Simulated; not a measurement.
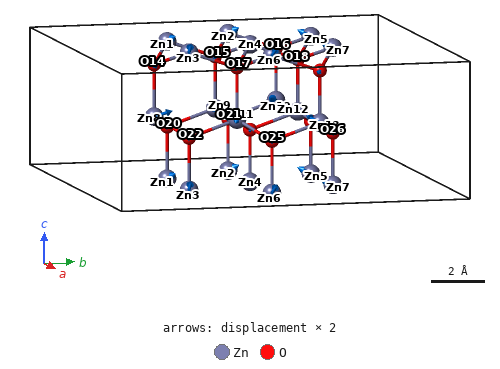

A relaxation of a wire of composition ZnO. The starting structure is drawn; blue arrows show the displacements (the part carried along by the change of the cell is left out), magnified 2 times.

Style: ball-and-stick. Shown: the cell of the calculation, with the vacuum cut short (origin shifted), slightly off an axis.

Case: wire along [0 0 1], 26 atoms a period.

Method: DFT PBE, scalar-relativistic, plane waves, PAW.

The input:
```yaml
crystal:
  lattice:
    - [15.6, 0.0, 0.0]
    - [0.0, 15.9, 0.0]
    - [0.0, 0.0, 5.2933196379]
  atoms:
    - { symbol: Zn, position: [0.3948879365, 0.3511463744, 0.4999697863], spin: 0.3 }
    - { symbol: Zn, position: [0.2897758731, 0.5297707251, 0.4999697863], spin: 0.3 }
    - { symbol: Zn, position: [0.6051120635, 0.3511463744, 0.4999697863], spin: 0.3 }
    - { symbol: Zn, position: [0.5, 0.5297707251, 0.4999697863], spin: 0.3 }
    - { symbol: Zn, position: [0.3948879365, 0.7083950758, 0.4999697863], spin: 0.3 }
    - { symbol: Zn, position: [0.7102241269, 0.5297707251, 0.4999697863], spin: 0.3 }
    - { symbol: Zn, position: [0.6051120635, 0.7083950758, 0.4999697863], spin: 0.3 }
    - { symbol: Zn, position: [0.5, 0.2916049242, 0.9999697863], spin: 0.3 }
    - { symbol: Zn, position: [0.3948879365, 0.4702292749, 0.9999697863], spin: 0.3 }
    - { symbol: Zn, position: [0.2897758731, 0.6488536256, 0.9999697863], spin: 0.3 }
    - { symbol: Zn, position: [0.6051120635, 0.4702292749, 0.9999697863], spin: 0.3 }
    - { symbol: Zn, position: [0.5, 0.6488536256, 0.9999697863], spin: 0.3 }
    - { symbol: Zn, position: [0.7102241269, 0.6488536256, 0.9999697863], spin: 0.3 }
    - { symbol: O, position: [0.5, 0.2916049242, 0.3790402137], spin: 0.3 }
    - { symbol: O, position: [0.3948879365, 0.4702292749, 0.3790402137], spin: 0.3 }
    - { symbol: O, position: [0.2897758731, 0.6488536256, 0.3790402137], spin: 0.3 }
    - { symbol: O, position: [0.6051120635, 0.4702292749, 0.3790402137], spin: 0.3 }
    - { symbol: O, position: [0.5, 0.6488536256, 0.3790402137], spin: 0.3 }
    - { symbol: O, position: [0.7102241269, 0.6488536256, 0.3790402137], spin: 0.3 }
    - { symbol: O, position: [0.3948879365, 0.3511463744, 0.8790402137], spin: 0.3 }
    - { symbol: O, position: [0.2897758731, 0.5297707251, 0.8790402137], spin: 0.3 }
    - { symbol: O, position: [0.6051120635, 0.3511463744, 0.8790402137], spin: 0.3 }
    - { symbol: O, position: [0.5, 0.5297707251, 0.8790402137], spin: 0.3 }
    - { symbol: O, position: [0.3948879365, 0.7083950758, 0.8790402137], spin: 0.3 }
    - { symbol: O, position: [0.7102241269, 0.5297707251, 0.8790402137], spin: 0.3 }
    - { symbol: O, position: [0.6051120635, 0.7083950758, 0.8790402137], spin: 0.3 }
basis:
  ecutwfc: 420
kpoints:
  mp_grid: { grid: [1, 1, 6] }
hamiltonian:
  xc: pbe
scf:
  occupations: { method: gaussian, width: 0.05 }
  lower_state_search: "off"
output:
  forces: true
  stress: true
  eigenvalues: true
  populations: true
  write_density: true
  write_potential: true
  elf: true
  volumetric_format: npy
magnetization:
  spin_polarized: true
relax:
  adjacent_minimum: "off"
  f_tol: 0.02
  max_steps: 45
  cell: { fix: [a, b, alpha, beta, gamma], stress_tol: 0.03 }
```

Command:
```bash
dft run input.yaml --threads 4 --pin off --max-ram 11264MiB --backend cpu --events-out ev --progress --plain --runs-dir out
```

Q: Atoms of which element are displaced furthest, and by how much?

A: Zinc: up to 0.38 Å, against 0.10 Å for oxygen.

Q: What did the optimiser do to the structure, and how much energy did it gain?

A: The largest moves relative to the centre of the atoms, 0.38 Å, are those of Zn8, Zn10 and Zn13. Largest moves by element: Zn 0.38 Å, O 0.10 Å. Along the periodic axis the drawn cell goes c 5.293 → 5.404 Å (+2.1 %). Near-neighbour distances that change, for instance: Zn1–O20 2.007 → 1.875 Å, Zn10–O16 2.007 → 1.890 Å, Zn11–O23 1.999 → 2.098 Å, Zn10–O21 1.999 → 1.920 Å. Among the angles between lasting bonds that change: Zn6–O19–Zn7 110.3° → 93.0°, O19–Zn6–O25 108.7° → 121.2°, Zn3–O17–Zn4 110.3° → 99.0°. The energy falls by 2.741 eV per cell of the calculation in 5 accepted moves (8 points after the start). The largest force component goes from 1.6 to 0.0033 eV/Å. The line search rejected the trial step at point 3 of the run, counted from 0. The SCF was repeated twice at an unchanged geometry on a basis and grid sized afresh for the cell, which shifted the energy by 29.6 meV per cell of the calculation at most. The program noted that the starting moments weren't kept. The run took 5.7 min on 4 threads of Intel(R) Xeon(R) 6975P-C (Granite Rapids), with other jobs on the host, peak memory 4.2 GiB.
